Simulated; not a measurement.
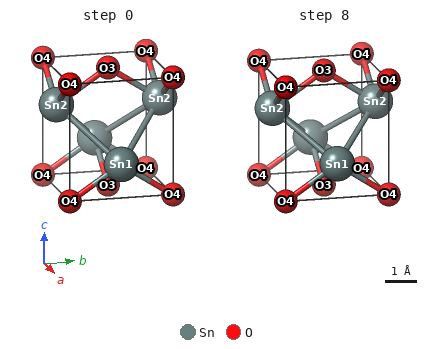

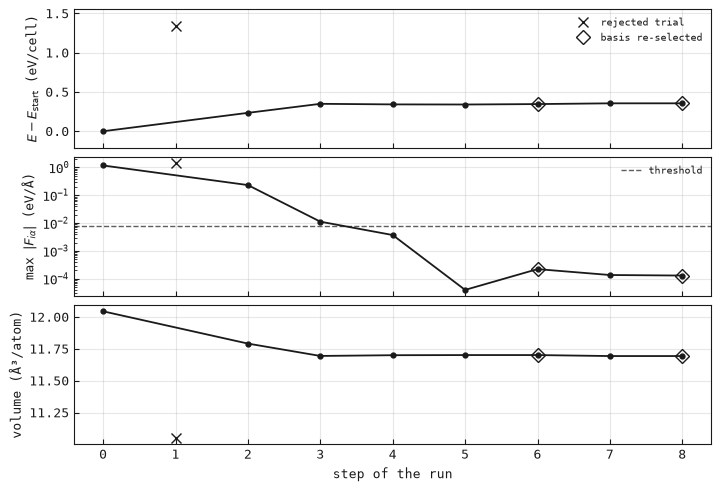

First and last geometry of a relaxation of crystalline SnO (set up in P4/nmm), with the history of the run. The picture is a ball-and-stick view of the cell of the calculation, seen slightly off an axis.

Case: relaxed at 50 GPa.

The calculation used DFT PBEsol, scalar-relativistic, plane waves, PAW. Set-up: plane-wave cutoff 420 eV; k-point mesh 12 × 12 × 10; occupations gaussian; smearing width 0.1 eV; target pressure 50 GPa; no spin polarisation; cell and atoms relaxed; force threshold 0.008 eV/Å; at most 50 steps.

> Did the run converge, and what did it change?

It converged. The largest moves relative to the cell, 0.051 Å, are those of Sn1 and Sn2. Sn2 goes along −c. O stays in place. The volume changes by −2.9 %, with a = b 3.486 → 3.480 Å (−0.2 %), c 3.964 → 3.863 Å (−2.5 %). Near-neighbour distances that change, for instance: Sn1–Sn2 2.989 → 2.906 Å, Sn1–O3 2.081 → 2.090 Å. The space group stays P4/nmm (No. 129). Over 5 accepted moves (8 points after the start) the energy rises by 0.356 eV per cell of the calculation. With the target pressure of 50 GPa, the enthalpy E + pV changes by −82.4 meV per cell of the calculation. Largest force component: 1.2 eV/Å at the start, 0.00013 eV/Å at the end. The pressure goes from 45.69 to 50.00 GPa. The line search rejected the trial step at point 1 of the run, counted from 0. At 2 points the geometry stayed and the basis and grid were re-selected for the new cell (energy shift of 5.5 meV per cell of the calculation at most each time).

Cost: the run behind this (4 atoms in its input) took 1.8 min on one thread of Arm Neoverse V1, with a peak memory of 0.44 GiB. Command: `dft run input.yaml --threads 1 --pin off --max-ram 2560MiB --backend cpu --events-out ev --progress --plain --runs-dir out`. The host was shared, so the time is rough. The program was a development build.
